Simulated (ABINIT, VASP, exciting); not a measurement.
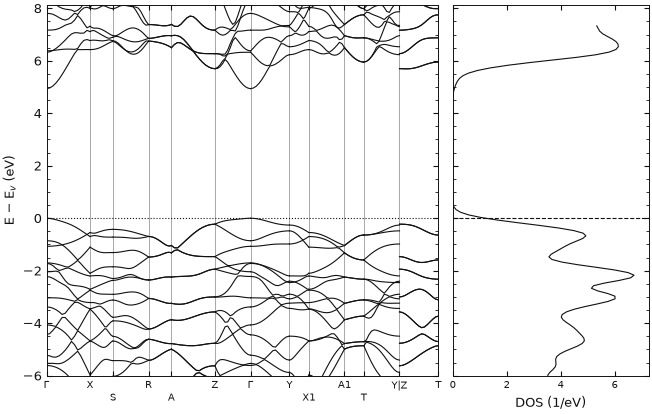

Band structure and density of states. Energies are counted from the top of the valence band. The DOS curve is built from the levels of the k mesh with Gaussians 0.55 eV wide, which also blur the band edges; ripples of that width can come from the mesh.

Which of these calculations gave it?
A. Si₂N₂O, space group Cmc2_1, 10 atoms in the primitive cell (a = 5.25 Å, b = 5.25 Å, c = 4.87 Å, α = 90.00°, β = 90.00°, γ = 63.45°); PBEsol
B. rocksalt NbC, space group Fm-3m (No. 225), 2 atoms in the primitive cell (cubic a = 4.469 Å); rPW86PBE+SOC
C. ScGa₃, space group Pm-3m, 4 atoms in the cell (cubic a = 4.095 Å); LDA

Answer. A. The bands leave a gap. The gap along this path is 4.94 eV and direct: both edges lie at Γ. The top valence level at Γ is a single band, not degenerate (spin aside). The top valence band spans 1.1 eV and the lowest conduction band 1.8 eV.

Level of theory: PBEsol, VASP PAW PBE potentials, release 64 (Si, N, O), no spin polarisation, no spin-orbit coupling, 8×8×8 k mesh, 600 eV cutoff; code VASP.

The PAW data sets were made with another functional. LDA, GGA and most meta-GGA functionals understate gaps. The cell comes from a database of computed structures, and whether it is the stable form of this composition wasn't checked. The cell was derived from a database entry in an earlier step, so it needn't be the measured one. In reduced coordinates of the cell that was run, X is (0.346, −0.346, 0), S is (0, −0.5, 0), R is (0, −0.5, −0.5), A is (0.346, −0.346, −0.5), Z is (0, 0, −0.5), Y is (−0.5, −0.5, 0), X1 is (−0.346, −0.654, 0), A1 is (−0.346, −0.654, −0.5) and T is (−0.5, −0.5, −0.5).

Wall times: rPW86PBE band structure with spin-orbit coupling in ABINIT (2 atoms), 1.7 min on one thread of Arm Neoverse V2. The hosts were shared with other jobs, which can slow a run.
